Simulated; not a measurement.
Here is a crystal structure:

```yaml
crystal:
  lattice:
    - [2.63991, 0.00000, 0.00000]
    - [0.00000, 8.78907, 0.00000]
    - [0.00000, 0.00000, 6.85044]
  atoms:
    - { symbol: Al, position: [0.00000, 0.00000, 0.00000] }
    - { symbol: Al, position: [0.50000, 0.25244, 0.25000] }
    - { symbol: Al, position: [0.00000, 0.24756, 0.75000] }
    - { symbol: Al, position: [0.00000, 0.00000, 0.50000] }
    - { symbol: O, position: [0.00000, 0.36388, 0.42352] }
    - { symbol: O, position: [0.00000, 0.10418, 0.25000] }
    - { symbol: O, position: [0.50000, 0.13612, 0.57648] }
    - { symbol: O, position: [0.50000, 0.13612, 0.92352] }
    - { symbol: O, position: [0.50000, 0.39582, 0.75000] }
    - { symbol: O, position: [0.00000, 0.36388, 0.07648] }
    - { symbol: Al, position: [0.50000, 0.50000, 0.00000] }
    - { symbol: Al, position: [0.00000, 0.75244, 0.25000] }
    - { symbol: Al, position: [0.50000, 0.74756, 0.75000] }
    - { symbol: Al, position: [0.50000, 0.50000, 0.50000] }
    - { symbol: O, position: [0.50000, 0.86388, 0.42352] }
    - { symbol: O, position: [0.50000, 0.60418, 0.25000] }
    - { symbol: O, position: [0.00000, 0.63612, 0.57648] }
    - { symbol: O, position: [0.00000, 0.63612, 0.92352] }
    - { symbol: O, position: [0.00000, 0.89582, 0.75000] }
    - { symbol: O, position: [0.50000, 0.86388, 0.07648] }
```

What crystal do these data define?

Its composition is Al$_{2}$O$_{3}$. The structure has Cmcm (No. 63) symmetry and a base-centred orthorhombic lattice. Cell content: 8 Al, 12 O, that is 4 formula units. About every Al there are six O at 1.85 to 2.03 Å. Each O has four Al at 1.85 to 2.03 Å. Some metal-metal contacts may not be counted. The bonds build a three-dimensional framework.

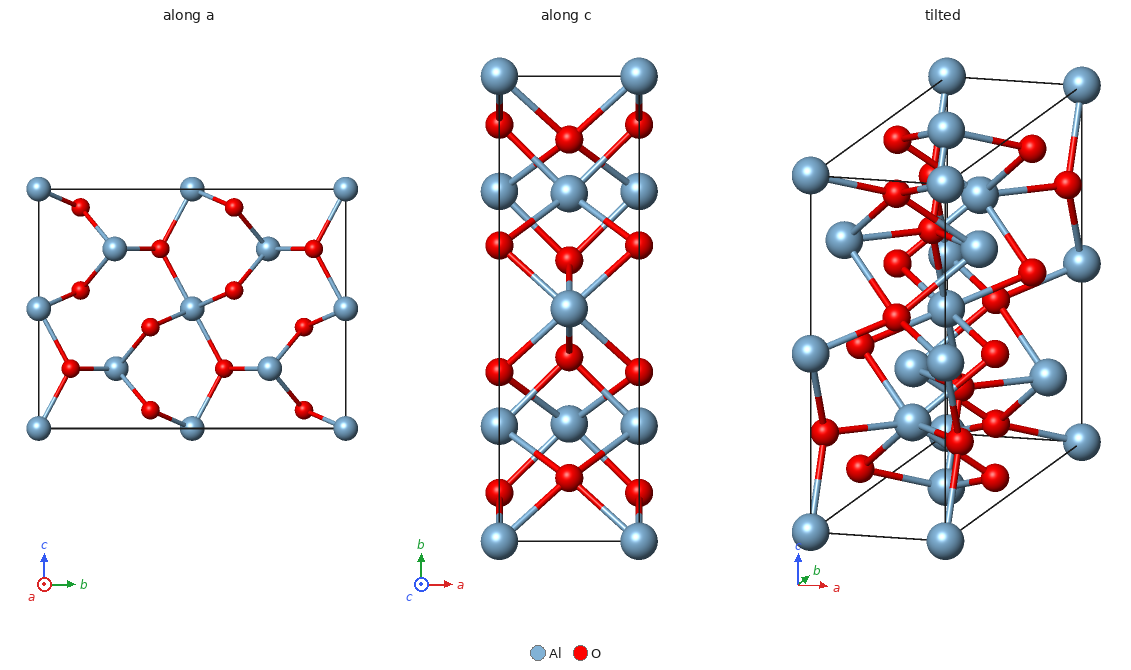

Shown here is a ball-and-stick view of the crystal, taken along the a axis, along the c axis and slightly off an axis. The lines enclose the conventional unit cell; boundary atoms appear with their images.

The structure comes from a structure listed in the Materials Project. Earlier steps of the study may have refined or changed the cell and positions. An electronic-structure calculation with the program was run on it.

The LDA single point behind this (10 atoms in its input) needed 8.1 s on 2 threads of Intel Xeon Platinum 8259CL (Skylake/Cascade Lake), with a peak memory of 0.47 GiB. The command was `dft run input.yaml --threads 2 --pin off --max-ram 5120MiB --backend cpu --events-out ev --progress --plain --runs-dir out`. The host was shared with other jobs. The program was a development build.
